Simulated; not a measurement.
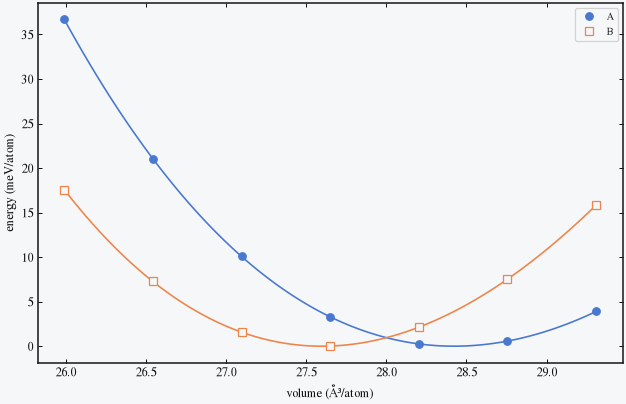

The figure compares two calculations of the energy against volume, each curve from its own zero. The first is for Sn, space group I4_1/amd (No. 141).

The cell holds 2 atoms.

Computed with an electronic-structure code: plane-wave DFT, no spin polarisation; energies at scaled volumes of the given cell, shape and fractions fixed, counted from the fit's minimum, third-order Birch-Murnaghan fit. Level: r2SCAN.

k mesh 9×9×9; occupations Fermi–Dirac; smearing width 0.05 eV; potentials built-in PAW; wave cutoff 500 eV; density cutoff 2000 eV.

In the second, the level changes from r2SCAN to PBE. The second calculation uses wave cutoff 420.0 eV.

**Which of A and B is the second calculation, and what did the change do?**

A. The equilibrium volume rises from 27.60 to 28.42 Å³/atom (+3.0 %) and the bulk modulus falls from 53.7 to 47.8 GPa (−11 %).

For both, limits of the calculation: shape and atomic fractions are frozen while scaling, which makes layered, chain and framework solids too stiff.

V0 and the bulk modulus come from third-order Birch–Murnaghan fits.

Run times: 16 timed runs behind this (inputs of 2 atoms) needed 2 to 59 s of wall time each (median 7.4 s), on 1 to 2 threads of Arm Neoverse V2 or Intel Xeon at 2.3 GHz. The hosts were shared with other jobs. The program was a development build.
